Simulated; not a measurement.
System: monoclinic ZrO₂, space group P2_1/c, 12 atoms in the cell.

```xyz
12
Lattice="5.1487 0.0000 0.0000 0.0000 5.2023 0.0000 -0.8478 0.0000 5.2552" Properties=species:S:1:pos:R:3 pbc="T T T"
Zr    0.8210    2.3946    3.7259
Zr    3.0560    4.9958    4.1568
Zr    3.4799    2.8077    1.5293
Zr    1.2449    0.2065    1.0983
O    -0.3601    0.8766    4.4474
O     4.2372    3.4777    3.4353
O     4.6611    4.3257    0.8077
O     0.0637    1.7246    1.8199
O     1.4816    3.8710    5.1459
O     2.3954    1.2699    2.7369
O     2.8193    1.3313    0.1093
O     1.9055    3.9324    2.5183
```

Computed with an electronic-structure code: RPBE, built-in PAW, no spin polarisation, no spin-orbit coupling, 5×5×5 k mesh, 420 eV cutoff, Fermi-Dirac smearing of 0.05 eV.

Predict the main features of the band structure. The path is Γ–Y–H–C–E–M1–A–X–H1|M–D–Z|Y–D.

The bands leave a gap. The gap along this path is 3.73 eV, from the valence-band top at Γ to the conduction-band bottom at X; the smallest direct gap, between X and H1, is only slightly larger at 3.78 eV. At X the top valence band lies only 0.07 eV lower. The top valence level at Γ is a single band, not degenerate (spin aside). The top valence band spans 0.7 eV and the lowest conduction band 0.8 eV. The direct gaps are 4.39 eV at C, 4.11 eV at Γ and 4.91 eV at A.

The PAW data sets were made with another functional. LDA, GGA and most meta-GGA functionals understate gaps. The cell is at 9 GPa in this functional. In reduced coordinates of the cell that was run, Y is (0, 0, 0.5), H is (−0.434, 0, 0.571), C is (−0.5, 0, 0.5), E is (−0.5, 0.5, 0.5), M1 is (−0.566, 0.5, 0.429), A is (−0.5, 0.5, 0), X is (−0.5, 0, 0), H1 is (−0.566, 0, 0.429), M is (−0.434, 0.5, 0.571), D is (0, 0.5, 0.5) and Z is (0, 0.5, 0).

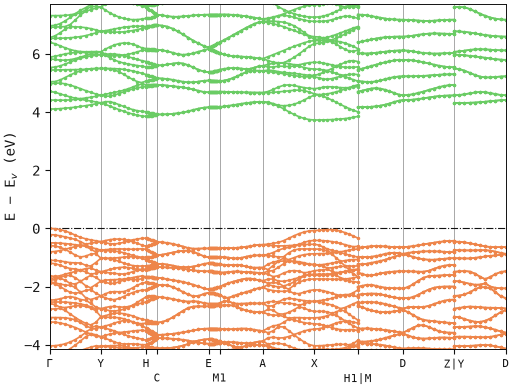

Band structure. Energies are counted from the top of the valence band.

Cost: the RPBE band structure behind this (12 atoms in its input) took 20 s on 4 threads of Intel Xeon at 2.7 GHz, with a peak memory of 0.92 GiB. Launch command: `dft run input.yaml --threads 4 --pin off --max-ram 11264MiB --backend cpu --events-out ev --progress --plain --runs-dir out`. The host was shared, and the program was a development build.
